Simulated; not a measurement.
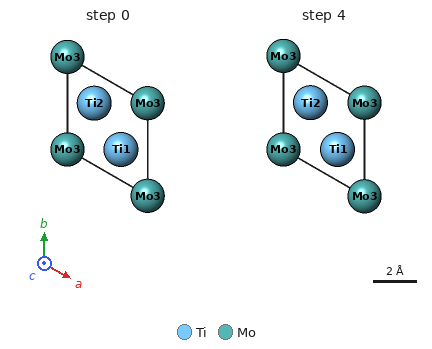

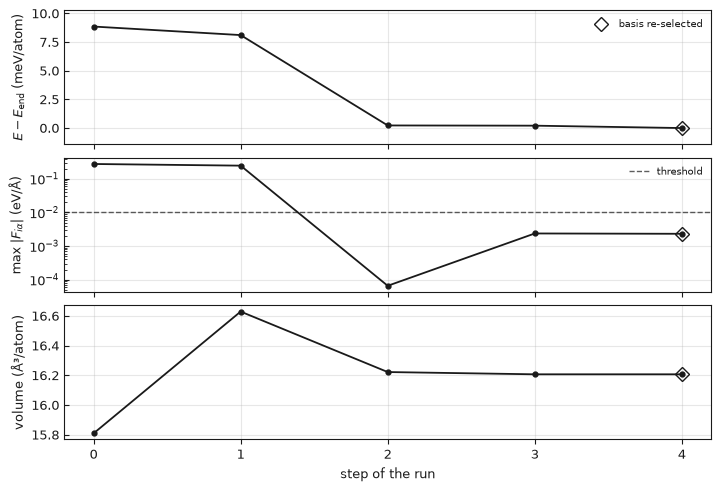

First and last geometry of a relaxation of crystalline Ti₂Mo (a generated structure, set up in P-3m1), with the history of the run. Style: spheres-only. Shown: the cell of the calculation, along the c axis.

Case: Re → Mo on all its sites, cell and atoms relaxed.

The calculation used an electronic-structure code, DFT r2SCAN, scalar-relativistic, plane waves, PAW. Settings: plane-wave cutoff 500 eV; k-point mesh 12 × 12 × 14; occupations gaussian; smearing width 0.1 eV; no spin polarisation; cell and atoms relaxed; force threshold 0.01 eV/Å; at most 60 steps.

What do the curves and the structures tell?

Answer. It converged. After 3 accepted moves (4 points after the start) the energy has fallen by 8.9 meV per atom. The largest force component goes from 0.28 to 0.0023 eV/Å. Pressure: 3.83 GPa at the start and 0.03 GPa at the end. At 1 point the geometry stayed and the basis and grid were re-selected for the new cell (energy shift of 0.2 meV per atom at most each time). The largest moves relative to the cell, 0.040 Å, are those of Ti1 and Ti2. Ti1 goes along +c. Mo stays in place. The drawn cell changes as follows: a = b 4.392 → 4.440 Å (+1.1 %), c 2.839 → 2.848 Å (+0.3 %); the volume changes by +2.5 %. Some distances before and after: Ti1–Ti2 2.788 → 2.848 Å, Ti1–Ti2 (another image) 3.042 → 3.025 Å, Ti1–Mo3 2.671 → 2.686 Å, Mo3–Mo3 2.839 → 2.848 Å. The space group stays P-3m1 (No. 164).

Timing: the r2SCAN cell relaxation behind this (3 atoms in its input) took 2.6 min (wall time) on one thread (processor not recorded). The program was a development build.
